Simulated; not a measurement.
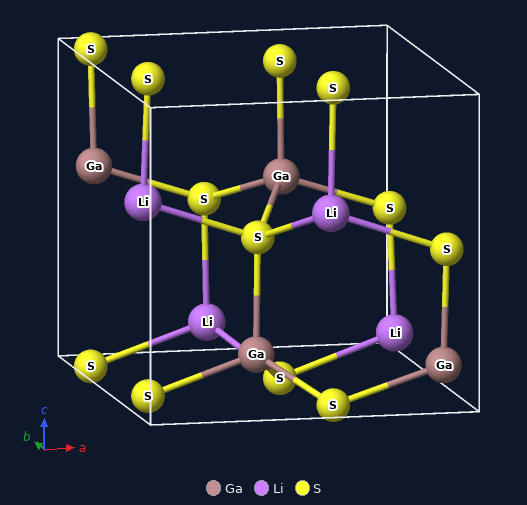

A ball-and-stick picture of a crystal structure, seen slightly off an axis. The lines enclose the conventional unit cell; boundary atoms appear with their images.

Cell parameters: a = 6.561 Å, b = 7.920 Å, c = 6.263 Å, α = 90.00°, β = 90.00°, γ = 90.00°.

The composition is LiGaS₂.

> What is the Hermann-Mauguin symbol of the space group?

Pna2_1 (No. 33), with Ga on 4a, Li on 4a, S on 4a and S on 4a.

> Give the coordination environment of Ga.

Four S in a tetrahedral arrangement at about 2.3 Å.

> What extended units do the bonds make?

The bonds build a three-dimensional framework.

The structure is a structure as deposited in the Crystallography Open Database, scaled to 102.2 % of the listed volume; no relaxation was done. It was run through an electronic-structure code as a DFT input.

Timing: the run behind this (16 atoms in its input) took 3.6 min of wall time on one thread (processor not recorded). The program was a development build.
